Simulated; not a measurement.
# Geometry relaxation of TlSbTe₂ (part 1 of 2)

- system: TlSbTe₂ (4 atoms in the cell)
- method: DFT revPBE + D4, scalar-relativistic, plane waves, PAW, no spin polarisation

The structure derives from an entry of the Crystallography Open Database. It belongs to a series of runs on one base structure; here: volume × 0.96. Figures and captions count atoms from 1; the log counts them from 0 in places.

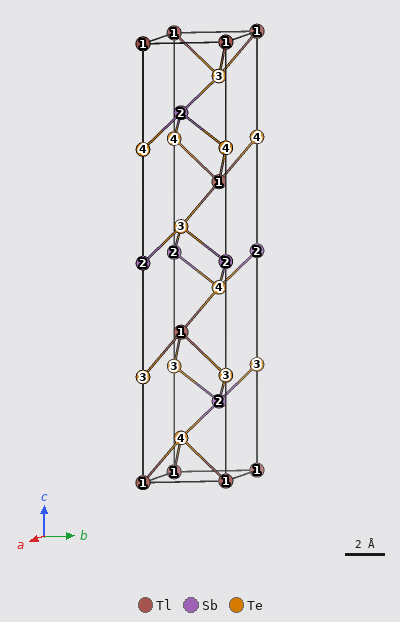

Figure 1. The structure as given in the input (ball-and-stick view of the cell 3 times as large as that of the calculation, set on its symmetry axes, seen slightly off an axis; atoms are numbered from 1 in the order of the input). An atom can appear more than once, as a periodic image. Near neighbours in the periodic cell (some may lie outside the picture): Tl has 6 Te at 3.29 Å; Sb has 6 Te at 3.04 Å; Te has 3 Sb at 3.04 Å and 3 Tl at 3.29 Å.

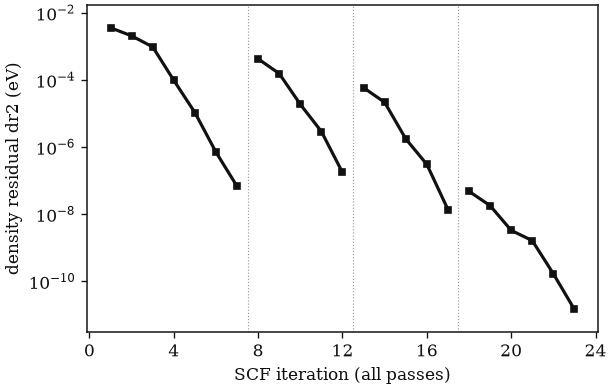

Figure 2. Convergence of the self-consistent field: density residual dr2 against the SCF iteration. The dotted lines part the SCF passes of the relaxation: geometry steps, rejected trials and re-solves on a re-selected basis. The passes take 7, 5, 5 and 6 iterations.

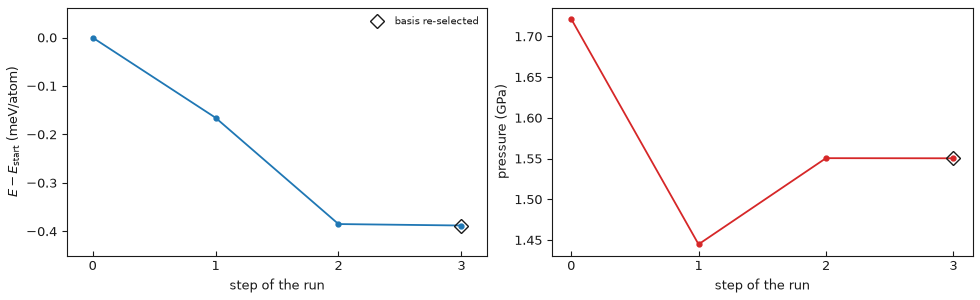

Figure 3. Progress of the relaxation, step by step (the first geometry is step 0 here and step 1 in the log).

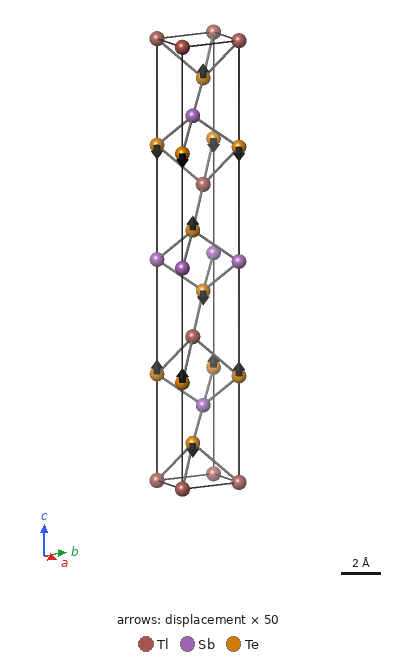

Figure 4. The starting structure with the displacements (without the part carried along by the change of the cell) as black arrows, magnified 50 times (ball-and-stick view of the cell 3 times as large as that of the calculation, set on its symmetry axes, seen slightly off an axis). The largest moves relative to the cell, 0.015 Å, are those of Te3 and Te4. Sb and Tl stay in place. The drawn cell changes at constant volume: a = b 4.348 → 4.353 Å (+0.1 %), c 23.027 → 22.971 Å (−0.2 %). Distances before and after: Tl1–Te3 3.292 → 3.281 Å, Sb2–Te3 3.036 → 3.045 Å. The space group stays R-3m (No. 166). The energy falls by 0.4 meV per atom in 2 geometry steps. Largest force component: 0.09 eV/Å at the start, 0.0017 eV/Å at the end. Pressure: 1.72 GPa at the start and 1.55 GPa at the end. A last SCF at the same geometry on a re-selected plane-wave basis shifts the energy by next to nothing (0.0 meV per atom). (Atoms are counted from 1 in the order of the input.)

The input that produced these results follows, with the program's output.

### Input
```yaml
crystal:
  lattice:
    - [2.1738365568, 1.2550651212, 7.6756747397]
    - [-2.1738365568, 1.2550651212, 7.6756747397]
    - [0.0, -2.5101302425, 7.6756747397]
  atoms:
    - { symbol: Tl, position: [0.0, 0.0, 0.0] }
    - { symbol: Sb, position: [0.5, 0.5, 0.5] }
    - { symbol: Te, position: [0.240817805, 0.240817805, 0.240817805] }
    - { symbol: Te, position: [0.759182195, 0.759182195, 0.759182195] }
basis:
  ecutwfc: 420
  ecutrho_ratio: 4
kpoints:
  mp_grid: { grid: [6, 6, 6] }
hamiltonian:
  xc: revpbe
  dispersion: d4
scf:
  occupations: { method: gaussian, width: 0.05 }
output:
  forces: true
  stress: true
  eigenvalues: true
relax:
  f_tol: 0.01
  max_steps: 40
  cell: { stress_tol: 0.1, fix: [volume] }
```

Run as:
```bash
dft run input.yaml --threads 4 --pin off --max-ram 8192MiB --backend cpu --events-out ev --progress --plain --runs-dir out
```

### The program's output
```
basis.fft_grid_basis auto: the FFT boxes are laid along the combinations [[1, 0, -1], [0, 1, -1], [0, 0, 1]] of the cell's own vectors, 4.348, 4.348 and 8.076 Å long. The dense box has 30×30×54 points. Along the cell's own vectors, as sized, it would have 54×54×54, 3.24 times as many. Of the 12 symmetry operations that the crystal satisfies within crystal.symmetry.tolerance (time reversal apart; of a slab, those that keep its plane) the dense box along the cell's own vectors carries 12, and the one as laid loses 8 of those. basis.fft_grid_basis: typed keeps the cell's own vectors: state it where this run's energies or levels are differenced outside the engine with another run's, or held beside a run that keeps those vectors.
Engine: dft, aarch64-unknown-linux-gnu
Pseudopotentials: kind: paw
Pseudopotential: Tl, paw, valence charge 13, recommended cutoff 420 eV (normal), Tl.paw
Pseudopotential: Sb, paw, valence charge 15, recommended cutoff 420 eV (normal), Sb.paw
Pseudopotential: Te, paw, valence charge 16, recommended cutoff 420 eV (normal), Te.paw
Functional definition: revPBE
  parameter kappa = 1.245
  parameter beta = 0.06672455060314922
  exchange = pbe_x(kappa = kappa, mu = beta*pi^2/3)
  correlation = pbe_c(beta = beta)
Crystal: 4 atoms, lattice volume = 125.650 Å³
Basis set: ecut = 420 eV, 2449 PW (Γ), FFT grids on a1−a3, a2−a3, a3, exchange–correlation on 60×60×108 points (8 copies of the dense FFT grid, shifted against one another)
Bands: 36, of which v1, the nominal top of the filled ones, is band 30 counted from 1 (29 counted from 0)
Symmetry: 12 space group operations
Space group: R-3m (ITA 166), of the structure as read, at distance tolerance 5.0e-5 Å
k-points: 32 of 216
Non-local potential: Tl, projectors of the file, l = 0: 2, l = 1: 2, l = 2: 2, l = 3: 1
Non-local potential: Sb, projectors of the file, l = 0: 2, l = 1: 2, l = 2: 2, l = 3: 2
Non-local potential: Te, projectors of the file, l = 0: 2, l = 1: 2, l = 2: 2, l = 3: 2
PAW form: soft (Blöchl's): semilocal exchange-correlation on the pseudo side does not see the compensation charge
PAW frozen core: Tl, regenerated for the run's functional, and the local potential with it (the file was generated under x = pbe(κ = 0.804, μ = 0.2195149727645171), c = pbe(β = 0.06672455060314922))
PAW frozen core: Sb, regenerated for the run's functional, and the local potential with it (the file was generated under x = pbe(κ = 0.804, μ = 0.2195149727645171), c = pbe(β = 0.06672455060314922))
PAW frozen core: Te, regenerated for the run's functional, and the local potential with it (the file was generated under x = pbe(κ = 0.804, μ = 0.2195149727645171), c = pbe(β = 0.06672455060314922))
PAW one-centre angular grid: Tl, 590 points (default); XC on 64 Gauss nodes
PAW one-centre angular grid: Sb, 590 points (default); XC on 64 Gauss nodes
PAW one-centre angular grid: Te, 590 points (default); XC on 64 Gauss nodes
Initial density: superposition of atomic densities (neutral atoms: chi_scale 0, normalization atom), corrected by the library's trained network
Initial wavefunctions: pseudopotential atomic-orbital guess
Functional: x = revpbe(κ = 1.245, μ = 0.2195149727645171), c = pbe(β = 0.06672455060314922)
SCF iter   1: F=—  HF=-31921.612024 eV  |F-HF|=—  |Δ(HF+E_count)|=         —  Δρ=1.44e-3  dr2=3.60e-3  ethr=1.77e-3  ⟨swp⟩=8.2  Hψ=5179  notcnv=0
preconditioner: auto → Kerker (q_TF=auto, 2.412 Å⁻¹)  [metal: Δε(μ)=0.016 eV  Ē_g=10.277 eV  σ=0.050 eV  W_gap=0.18  n_scr=28 (ndim 8)  ℏωp=18.1 eV  f_vac=0.017  D(μ)=0.20/eV (n_scr^D=0)]
SCF iter   2: F=—  HF=-31921.609497 eV  |F-HF|=—  |Δ(HF+E_count)|=   2.53e-3  Δρ=6.82e-4  dr2=2.06e-3  ethr=6.00e-6  ⟨swp⟩=2.2  Hψ=2383  notcnv=0  defer=4
SCF iter   3: F=—  HF=-31921.609633 eV  |F-HF|=—  |Δ(HF+E_count)|=   1.35e-4  Δρ=3.71e-4  dr2=9.67e-4  ethr=3.44e-6  ⟨swp⟩=1.0  Hψ=1101  notcnv=0  defer=4
SCF iter   4: F=—  HF=-31921.609652 eV  |F-HF|=—  |Δ(HF+E_count)|=   1.90e-5  Δρ=1.32e-4  dr2=9.75e-5  ethr=1.61e-6  ⟨swp⟩=2.0  Hψ=1316  notcnv=0  defer=4
SCF iter   5: F=—  HF=-31921.609651 eV  |F-HF|=—  |Δ(HF+E_count)|=   1.03e-6  Δρ=5.72e-5  dr2=1.07e-5  ethr=1.62e-7  ⟨swp⟩=2.0  Hψ=1341  notcnv=0  defer=4
SCF iter   6: F=—  HF=-31921.609658 eV  |F-HF|=—  |Δ(HF+E_count)|=   7.57e-6  Δρ=1.80e-5  dr2=7.06e-7  ethr=1.78e-8  ⟨swp⟩=2.0  Hψ=1526  notcnv=0  defer=4
SCF iter   7: F=-31921.609659 eV  HF=-31921.609659 eV  |F-HF|=3.65e-8  |Δ(HF+E_count)|=   7.90e-7  Δρ=5.46e-6  dr2=6.77e-8  ethr=1.67e-10  ⟨swp⟩=8.2  Hψ=5750  notcnv=0
SCF 1 converged in 7 iterations: F = -31921.609659 eV  dr2 = 6.77e-8
  greatest PAW one-centre occupation: 0.997 electrons in one spin orbital (limit 2), on the Te atom at site 3 (counted from 0), in its partial waves of l = 2
relax step   1: F+E_penalty+E_count = -31921.60965895 eV  Δ(F+E_penalty+E_count) = +0.000e0 eV  max|allowed force component| = 9.031e-2 eV/Å  Δτ_max = 0.0000 Å  P = +1.722 GPa  Ω = 125.650 Å³  fix = [volume]  reactions: volume +1.722 GPa  (7 SCF iters, dr2 threshold 1.00e-7 eV, accepted)
Initial density: handed on by an earlier stage of this run
Initial wavefunctions: those handed on with the density
iter 1 solved again at ethr=7.06e-7 eV; its pass at ethr=3.10e-3 eV (dr2=4.23e-4 eV) is discarded
SCF iter   1: F=—  HF=-31921.610426 eV  |F-HF|=—  |Δ(HF+E_count)|=         —  Δρ=5.98e-4  dr2=4.25e-4  ethr=7.06e-7  ⟨swp⟩=2.9  Hψ=5396  notcnv=0
preconditioner: auto → Kerker (q_TF=auto, 2.412 Å⁻¹)  [metal: Δε(μ)=0.031 eV  Ē_g=10.264 eV  σ=0.050 eV  W_gap=0.31  n_scr=28 (ndim 8)  ℏωp=18.1 eV  f_vac=0.018  D(μ)=0.31/eV (n_scr^D=0)]
SCF iter   2: F=—  HF=-31921.610354 eV  |F-HF|=—  |Δ(HF+E_count)|=   7.21e-5  Δρ=3.46e-4  dr2=1.55e-4  ethr=7.06e-7  ⟨swp⟩=1.7  Hψ=1843  notcnv=0
SCF iter   3: F=—  HF=-31921.610323 eV  |F-HF|=—  |Δ(HF+E_count)|=   3.17e-5  Δρ=6.13e-5  dr2=1.88e-5  ethr=2.58e-7  ⟨swp⟩=2.0  Hψ=2004  notcnv=0
SCF iter   4: F=—  HF=-31921.610321 eV  |F-HF|=—  |Δ(HF+E_count)|=   1.81e-6  Δρ=1.93e-5  dr2=2.91e-6  ethr=3.13e-8  ⟨swp⟩=2.0  Hψ=1238  notcnv=0
SCF iter   5: F=-31921.610321 eV  HF=-31921.610321 eV  |F-HF|=3.46e-8  |Δ(HF+E_count)|=   1.25e-7  Δρ=7.41e-6  dr2=1.75e-7  ethr=6.67e-10  ⟨swp⟩=5.3  Hψ=4846  notcnv=0
SCF 2 converged in 5 iterations: F = -31921.610321 eV  dr2 = 1.75e-7
relax step   2: F+E_penalty+E_count = -31921.61032068 eV  Δ(F+E_penalty+E_count) = -6.617e-4 eV  max|allowed force component| = 6.283e-2 eV/Å  Δτ_max = 0.0249 Å  P = +1.445 GPa  Ω = 125.650 Å³  energy of the carried Pulay correction = +2.405e-17 eV  fix = [volume]  reactions: volume +1.445 GPa  (5 SCF iters, dr2 threshold 4.00e-7 eV, accepted)
iter 1 solved again at ethr=9.99e-8 eV; its pass at ethr=3.10e-3 eV (dr2=6.00e-5 eV) is discarded
```

Run time: the run behind this (4 atoms in its input) took 17 s of wall time on 4 threads of Arm Neoverse V1, with a peak memory of 0.53 GiB. The host was shared, so the time is rough. The program was a development build.
